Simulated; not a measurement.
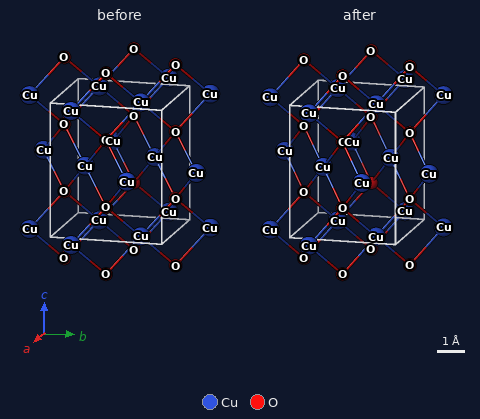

The structure of crystalline CuO (set up in Cccm) before (left) and after (right) a relaxation, at one scale.

Style: ball-and-stick. Shown: the conventional cell (2 times the calculation's cell), slightly off an axis. Lengths and directions refer to the drawn axes.

Method: DFT PBEsol, scalar-relativistic, plane waves, PAW. Settings: plane-wave cutoff 420 eV; k-point mesh 14 × 14 × 8; occupations gaussian; smearing width 0.1 eV; no spin polarisation; cell and atoms relaxed; force threshold 0.005 eV/Å; at most 80 steps.

### What changed between the two?

The atoms keep their places relative to the cell (all moves are under 0.005 Å). The volume changes by −3.5 %, with a 3.982 → 4.085 Å (+2.6 %), b 4.307 → 4.101 Å (−4.8 %), c 5.156 → 5.092 Å (−1.2 %). Among the contacts that change: Cu–O 1.952 → 1.927 Å. Bond angles that change, for instance: Cu–O–Cu 118.7° → 116.0°, Cu–O–Cu 113.1° → 115.7°. The space group, which depends on the tolerance, stays Cccm (No. 66). After 6 accepted moves (9 points after the start) the energy has fallen by 9.5 meV per atom. All forces vanish by symmetry, so only the cell relaxes. The pressure goes from −6.05 to 0.00 GPa. At 3 points the geometry stayed and the basis and grid were re-selected for the new cell (energy shift of 1.1 meV per atom at most each time).

Time and hardware: a run of the PBEsol cell relaxation behind this (4 atoms in its input) took 2.5 min (wall time) on one thread of Intel Xeon Platinum 8375C (Ice Lake), with a peak memory of 0.61 GiB. The command was `dft run input.yaml --threads 1 --pin off --max-ram 2560MiB --backend cpu --events-out ev --progress --plain --runs-dir out`. The host was shared, and the program was a development build.
